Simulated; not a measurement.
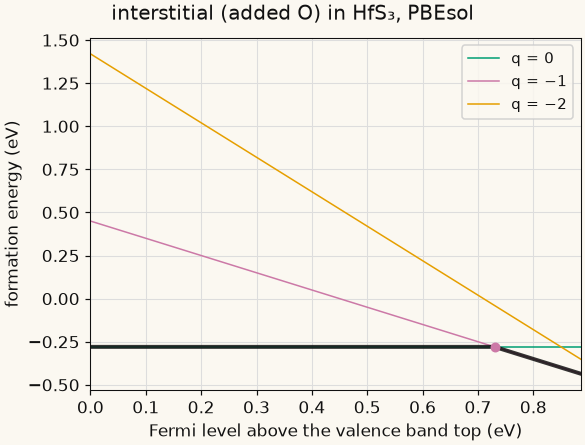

Computed with an electronic-structure code: charge states of a point defect in a periodic supercell, each relaxed, energies over the elements' standard states with the Fermi level at the host's valence band top, point-charge and potential alignment terms added, no band filling term, levels over that top; plane waves with PAW datasets; energies extrapolated to zero smearing. Level: PBEsol, allowed.

```tsv
setting	value
host atoms in supercell	32
wave cutoff	420 eV
k mesh	2×2×2
occupations	Gaussian
smearing width	0.01 eV
k shift	(0.5, 0.5, 0.5) (mesh steps)
start displacement	0.06 Å
defect kind	interstitial
removed element	none
added element	O
defect place	(0.125, 0.75, 0.975) (fraction of the host cell vector)
host gap	0.886 eV
static dielectric xx yy zz	(10.68, 15.9, 5.98)
```

Cell as given: a = 5.039 Å, b = 3.568 Å, c = 9.079 Å, α = 90.00°, β = 97.09°, γ = 90.00°; 8 atoms.

Caption: Formation energy of each charge state against the Fermi level for interstitial (added O) in HfS₃. The thick line follows the lowest charge state; the axis spans the host's computed gap.

The stable charge changes at 0.73 eV (0/−1) above the valence band top. Of the charges run, the lowest is 0 at the valence band top, 0 at mid-gap and −1 at the conduction band bottom, 0.89 eV higher. With the Fermi level at mid-gap the formation energy is −0.3 eV against the elements' standard states.

Caveats: bands overlap; charged cell in a neutralising background; coarse k mesh; narrow smearing for a metal; potential alignment in doubt; random start near the defect, other minima possible; small supercell; starting moments lost.

Wall-clock times: PBEsol single point (32 atoms), 6.9 s on 4 threads of Intel Xeon Platinum 8259CL (Skylake/Cascade Lake); PBEsol relaxation (3 runs, 33 atoms), 1.8 to 7.7 min each on 4 threads of AMD EPYC 9R45 (Zen 5). Launch command: `dft run input.yaml --threads 4 --pin off --max-ram 10240MiB --backend cpu --events-out ev --progress --plain --runs-dir out`. The times give a sense of scale, and aren't a controlled comparison. The machines were shared, and the program was a development build.
